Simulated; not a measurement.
Given this structure:

```
Sc Pt
1.0
     4.57823    0.00000    0.00000
    -2.28912    3.96487    0.00000
     0.00000    0.00000    5.77708
Sc Pt
3 3
Direct
  0.33333 0.66667 0.16667
  0.00000 0.00000 0.50000
  0.66667 0.33333 0.83333
  0.00000 0.00000 0.00000
  0.66667 0.33333 0.33333
  0.33333 0.66667 0.66667
```

### What crystal do these data define?

It has the composition ScPt. The symmetry is that of R-3m (No. 166), on a rhombohedral (trigonal R) lattice. With Z = 3, the cell contains 3 Sc, 3 Pt. Sc is coordinated by eight Pt in a cubic arrangement at 2.81 to 2.89 Å. Each Pt is bonded to eight Sc in a cubic arrangement at 2.81 to 2.89 Å. The bonds build a three-dimensional framework.

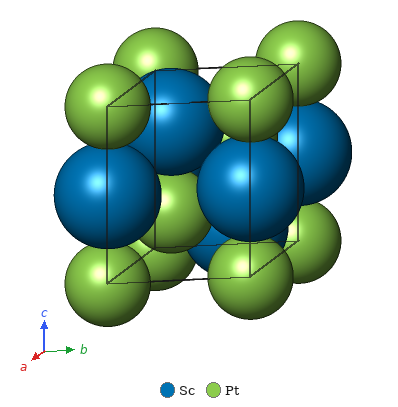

View slightly off an axis, drawn as a space-filling model. The wireframe shows the conventional unit cell. Colours: scandium blue, platinum green.

Starting structure: a structure as deposited in the Crystallography Open Database. The cell was then strained or its atoms displaced on purpose. It was run through an electronic-structure code as a DFT input.

At this level of theory the cell isn't at rest (stretched, at -5 GPa), so its distances can differ from those at equilibrium, the more so the softer the solid.

Time and hardware: the run behind this (2 atoms in its input) took 28 s on one thread of Intel Xeon 6975P-C (Granite Rapids), with a peak memory of 0.63 GiB. Command: `dft run input.yaml --threads 1 --pin off --max-ram 3072MiB --backend cpu --events-out ev --progress --plain --runs-dir out`. The host was shared with other jobs. The program was a development build.
